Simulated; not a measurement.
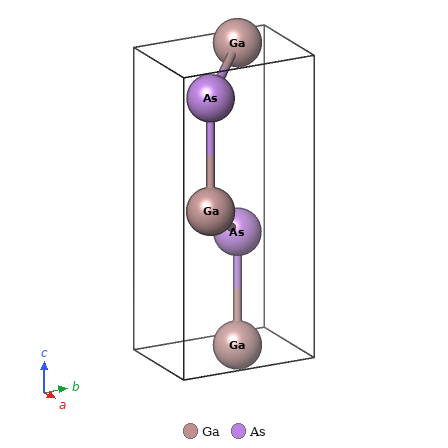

System: a slab cut from GaAs (slab content Ga₄As₄), space group P6_3mc (No. 186). The picture shows the bulk cell.

Structure:
```xyz
4
Lattice="4.0492 0.0000 0.0000 -2.0246 3.5067 0.0000 0.0000 0.0000 6.6730" Properties=species:S:1:pos:R:3 pbc="T T T"
Ga    0.0000    2.3378    6.6724
Ga    2.0246    1.1689    3.3359
As    0.0000    2.3378    2.4963
As    2.0246    1.1689    5.8328
```

Method: spacing and rumpling of the atomic planes of a slab cut from the relaxed bulk cell along the Miller plane (conventional indices), bottom to top, after all atoms relax, plane waves with PAW datasets, Γ-centred k mesh. Level: PBE, no spin polarisation.

- space group in which the indices count: 186
- Miller index h: 0
- Miller index k: 0
- Miller index l: 1
- top plane: Ga
- bottom plane: As
- planes: 8
- surface cell: (1, 1)
- slab thickness as cut: 10.85 Å
- vacuum: 15 Å
- surface area: 14.2 Å²
- surface a: 4.049 Å
- surface b: 4.049 Å
- surface angle: 120 °
- slab atoms: 8
- wave cutoff: 420 eV
- k mesh: 9×9×1
- occupations: Gaussian
- smearing width: 0.05 eV
- boundary: dipole corrected

Describe the result: the spacing change of each pair of planes. The cases: 1–2; 2–3; 3–4; 4–5; 5–6; 6–7; 7–8.

The least value, −0.103 Å, is that of 7–8, and the largest, 0.116 Å, that of 6–7.

| pair of planes | spacing change (Å) | spacing to next (Å) | content of the two planes |
| --- | --- | --- | --- |
| 1–2 | 0.019 | 0.858 | As and Ga |
| 2–3 | 0.096 | 2.593 | Ga and As |
| 3–4 | −0.045 | 0.795 | As and Ga |
| 4–5 | 0.067 | 2.564 | Ga and As |
| 5–6 | −0.052 | 0.787 | As and Ga |
| 6–7 | 0.116 | 2.613 | Ga and As |
| 7–8 | −0.103 | 0.736 | As and Ga |

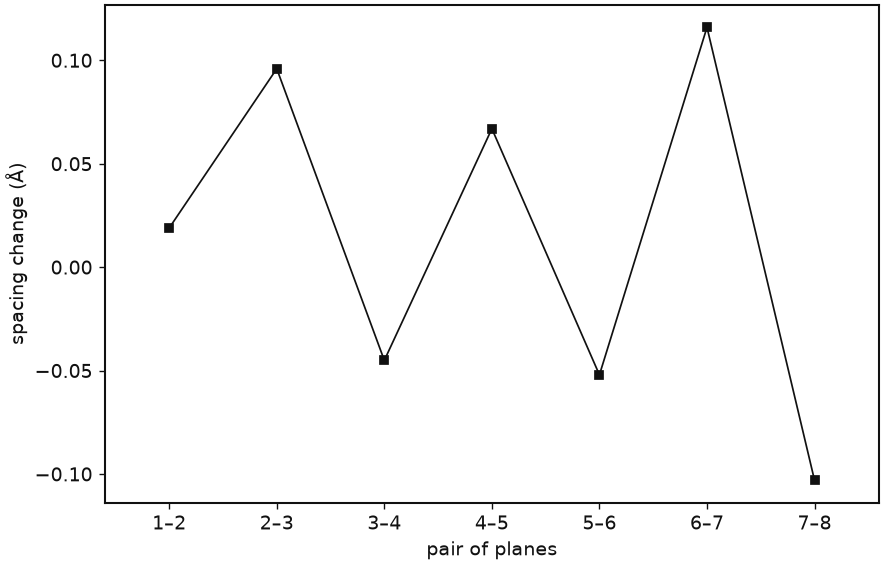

Limits of the calculation: a crossing between the sampled k points may be missed; xc potential rough in thin density.

Wall time of the runs, where recorded: PBE single point (8 atoms), 50 s; PBE cell relaxation (4 atoms), 1.7 min; PBE relaxation (8 atoms), 3.2 min. They ran on one thread of Arm Neoverse V1. Launch command: `dft run input.yaml --threads 1 --pin off --max-ram 2560MiB --backend cpu --events-out ev --progress --plain --runs-dir out`. This isn't a like-for-like benchmark. The hosts were shared, and the program was a development build.
